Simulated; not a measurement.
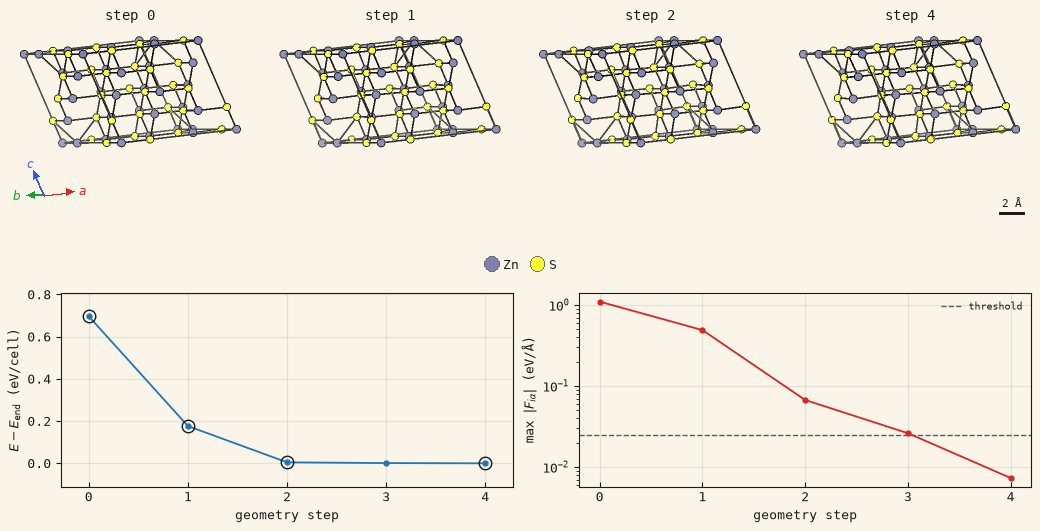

Frames of a relaxation of a defect cell of composition Zn17S16, marked on the history of the run. A ball-and-stick model of the cell of the calculation, seen from a free direction.

Case: Zn interstitial, charge +0, atoms relaxed at the host's cell.

These are results of DFT PBE, scalar-relativistic, plane waves, PAW, not measurements. (plane-wave cutoff 420 eV; k-point mesh 2 × 2 × 2; occupations gaussian; smearing width 0.01 eV; mesh shifted by (0.5, 0.5, 0.5); no spin polarisation; atoms relaxed in a fixed cell; force threshold 0.025 eV/Å; at most 45 steps)

Question: What happens along the run?

Answer: The largest moves, 0.12 Å, are those of Zn atoms. Largest moves by element: Zn 0.12 Å, S 0.12 Å. The lattice vectors keep their values. Near-neighbour distances that change, for instance: Zn–Zn 2.357 → 2.477 Å, S–Zn 2.721 → 2.839 Å, S–Zn 2.357 → 2.465 Å, S–Zn 2.357 → 2.293 Å. Among the angles between lasting bonds that change: Zn–S–Zn 109.5° → 112.3°, Zn–S–Zn 109.5° → 107.2°. After 4 geometry steps the energy has fallen by 0.696 eV per cell of the calculation. The largest force component goes from 1.1 to 0.0073 eV/Å. From step 0 to 1: S atoms move most (0.07 Å), energy −0.520 eV per cell of the calculation. From step 1 to 2: Zn atoms move most (0.06 Å), energy −0.172 eV per cell of the calculation. From step 2 to 4: Zn atoms move most (0.02 Å), energy −4.7 meV per cell of the calculation.

```
step  E − E(0), meV/atom  largest force component, eV/Å
   0                0.00                         1.0986
   1              -15.75                         0.4896
   2              -20.96                         0.0671
   3              -21.07                         0.0261
   4              -21.10                         0.0073
```

The PBE relaxation behind this (33 atoms in its input) took 68 s of wall time on 4 threads of Arm Neoverse V1, with a peak memory of 1.4 GiB. The command was `dft run input.yaml --threads 4 --pin off --max-ram 6144MiB --backend cpu --events-out ev --progress --plain --runs-dir out`. The machine was shared with other jobs. The program was a development build.
